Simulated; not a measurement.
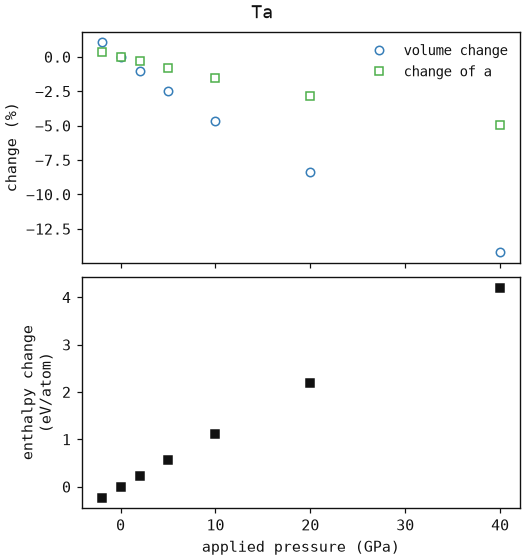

The picture above shows the volume change, change of a and enthalpy change against applied pressure for Ta, space group Im-3m (No. 229).

Structure:
```cif
data_structure
_symmetry_space_group_name_H-M 'P 1'
_symmetry_Int_Tables_number 1
_cell_length_a 2.8743
_cell_length_b 2.8743
_cell_length_c 2.8743
_cell_angle_alpha 109.471
_cell_angle_beta 109.471
_cell_angle_gamma 109.471
_cell_volume 18.28
loop_
_atom_site_label
_atom_site_type_symbol
_atom_site_fract_x
_atom_site_fract_y
_atom_site_fract_z
_atom_site_occupancy
Ta1 Ta 0.00000 0.00000 0.00000 1
```

Calculation: volume, enthalpy and cell of a crystal along a series of hydrostatic pressures at zero temperature, keeping its symmetry; changes are against the given cell; the k mesh follows the cell and the gap; plane waves with PAW datasets, Γ-centred k mesh; energies extrapolated to zero smearing. Level: PBE, no spin polarisation.

wave cutoff 420 eV; occupations Gaussian; k mesh at zero pressure 18×18×18; smearing width at zero pressure 0.1 eV.

The change of b equals the change of a; the change of c equals the change of a.

Q: Read off the course of the volume change.

A: It falls from 1.06 % at applied pressure −2 GPa to −14.20 % at 40 GPa.

Q: What does the change of a do across the range?

A: It falls from 0.35 % at applied pressure −2 GPa to −4.98 % at 40 GPa.

Q: Read off the course of the enthalpy change.

A: It rises from −0.23 eV/atom at applied pressure −2 GPa to 4.20 eV/atom at 40 GPa.

Timing: 7 timed runs behind this took 5.7 to 10 s of wall time each (median 9.4 s), on one thread of Intel Xeon 6975P-C (Granite Rapids) or Intel Xeon Platinum 8259CL (Skylake/Cascade Lake). Among them: PBE cell relaxation, 6.6 s. Launch command: `dft run input.yaml --threads 1 --pin off --max-ram 2560MiB --backend cpu --events-out ev --progress --plain --runs-dir out`. The hosts were shared with other jobs. The program was a development build.
